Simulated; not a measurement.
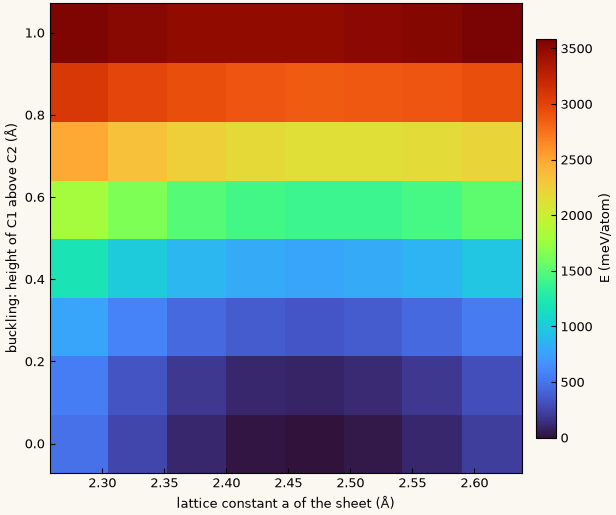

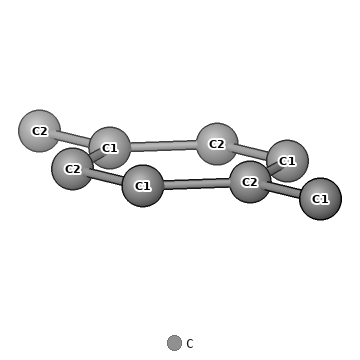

Energy landscape of a two-dimensional sheet of C (2 atoms in the cell). The lattice constant and the buckling of a sheet are varied, nothing relaxed. Coordinates scanned: (1) lattice constant a of the sheet (both vectors scaled alike); (2) buckling: height of C1 above C2. The scan uses an 8 × 8 grid. Points are written as (first, second). Energies: meV/atom, counted from the lowest grid point. Method: DFT PBE+D3(BJ), scalar-relativistic, plane waves, PAW. Settings: cutoff 420 eV, k-mesh 21×21×1, gaussian smearing 0.1 eV, no spin polarisation.

The picture shows one coloured cell a grid point. The second picture is the structure at the lowest point.

Summarise what can be read from the map.

Answer. The lowest grid point is at (2.471 Å, 0.000 Å). It lies on the edge of the map, which is a mirror line here (the flat sheet). The highest grid point, (2.614 Å, 1.000 Å), lies 3588 meV/atom above the lowest.

The whole map (64 points run) took 5 min on 1 thread of Arm Neoverse V1, on a shared host.

PAW datasets: the set soft_1.
